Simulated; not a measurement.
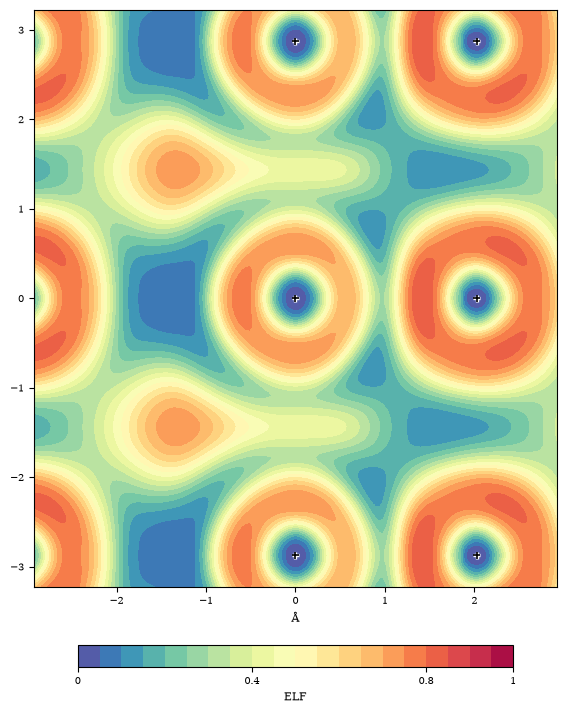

The electron localisation function on a plane through atoms (crosses mark nuclei in the plane).

All numbers below come from Kohn-Sham DFT of a periodic cell, LDA, built-in PAW.

Candidates:
A. ZrTiN$_{2}$, a = 3.22 Å, b = 3.22 Å, c = 4.55 Å, α = 90.00°, β = 90.00°, γ = 90.00°. Space group P4/mmm; a structure from a database of computed crystals, not necessarily the ambient phase; computed pressure about −27 GPa in this cell.
B. TaN, a = 5.15 Å, b = 5.15 Å, c = 2.87 Å, α = 90.00°, β = 90.00°, γ = 120.00°. Space group P-62m.
C. FeO, a = 3.06 Å, b = 3.06 Å, c = 7.61 Å, α = 90.00°, β = 90.00°, γ = 120.00°. Space group R-3m; computed pressure about −19 GPa in this cell; spin-polarised.

**Which system is this?**

Candidate B: TaN on the (010) plane of the conventional cell, which holds Ta and N. Ta–N (2.03 Å): the ELF peaks at about 0.85 in the valence shell of N, 0.6 Å from its nucleus, and is about 0.30 at the midpoint. Ta–Ta (2.87 Å): the ELF is about 0.45 at the midpoint.

Wall-clock times: LDA single point (2 runs, 2 to 4 atoms), 2.7 to 6.4 s each on 1 to 2 threads; LDA cell relaxation (6 atoms), 66 s on 2 threads. They ran on various Arm Neoverse and Intel Xeon processors. Each time covers all that its run computed. The hosts were shared with other jobs. The program was a development build.
